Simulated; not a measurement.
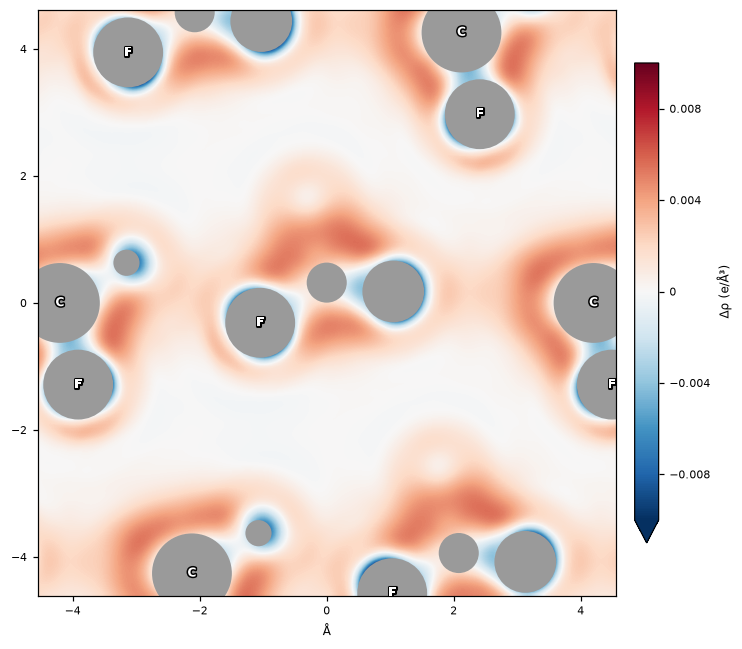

CF4: difference of two self-consistent densities at the same geometry, ρ(PBEsol) − ρ(PBE), on the (11̄0) plane of the conventional cell. Grey discs cover the cores, where the PAW densities can't be compared. Cores are masked to 0.6 Å (C) and 0.6 Å (F).

Space group C2/c; not relaxed (largest force 0.6 eV/Å).

Both runs: unnamed code, scalar-relativistic, plane waves and PAW, same cutoff, k-points and PAW files (made with PBE).

```cif
data_structure
_symmetry_space_group_name_H-M 'P 1'
_symmetry_Int_Tables_number 1
_cell_length_a 8.4350
_cell_length_b 4.3200
_cell_length_c 8.4028
_cell_angle_alpha 90.000
_cell_angle_beta 119.536
_cell_angle_gamma 90.000
_cell_volume 266.40
loop_
_atom_site_label
_atom_site_type_symbol
_atom_site_fract_x
_atom_site_fract_y
_atom_site_fract_z
_atom_site_occupancy
C1 C 0.50000 0.92700 0.75000 1
C2 C 0.00000 0.42700 0.75000 1
C3 C 0.00000 0.57300 0.25000 1
C4 C 0.50000 0.07300 0.25000 1
F1 F 0.96100 0.60300 0.60600 1
F2 F 0.46100 0.10300 0.60600 1
F3 F 0.03900 0.60300 0.89400 1
F4 F 0.53900 0.10300 0.89400 1
F5 F 0.53900 0.89700 0.39400 1
F6 F 0.03900 0.39700 0.39400 1
F7 F 0.46100 0.89700 0.10600 1
F8 F 0.96100 0.39700 0.10600 1
F9 F 0.35800 0.75000 0.71400 1
F10 F 0.85800 0.25000 0.71400 1
F11 F 0.64200 0.75000 0.78600 1
F12 F 0.14200 0.25000 0.78600 1
F13 F 0.14200 0.75000 0.28600 1
F14 F 0.64200 0.25000 0.28600 1
F15 F 0.85800 0.75000 0.21400 1
F16 F 0.35800 0.25000 0.21400 1
```

**What differs between the two levels of theory?**

Against PBE, and outside the masked cores, the largest gain, 0.006 e/Å³, lies 1.0 Å from a carbon nucleus and 1.0 Å from a fluorine one, and the largest loss lies at the edge of the masked core of F.
- At this volume the pressure is 5 GPa with PBE and 2 GPa with PBEsol.
- The gap on the mesh is 9.05 eV with PBE and 9.09 eV with PBEsol.

Run times: 2.1 min (PBEsol) and 2.3 min (base cell), on 2 threads of Intel(R) Xeon(R) Processor @ 2.50GHz (Skylake/Cascade Lake), with other jobs on the host.
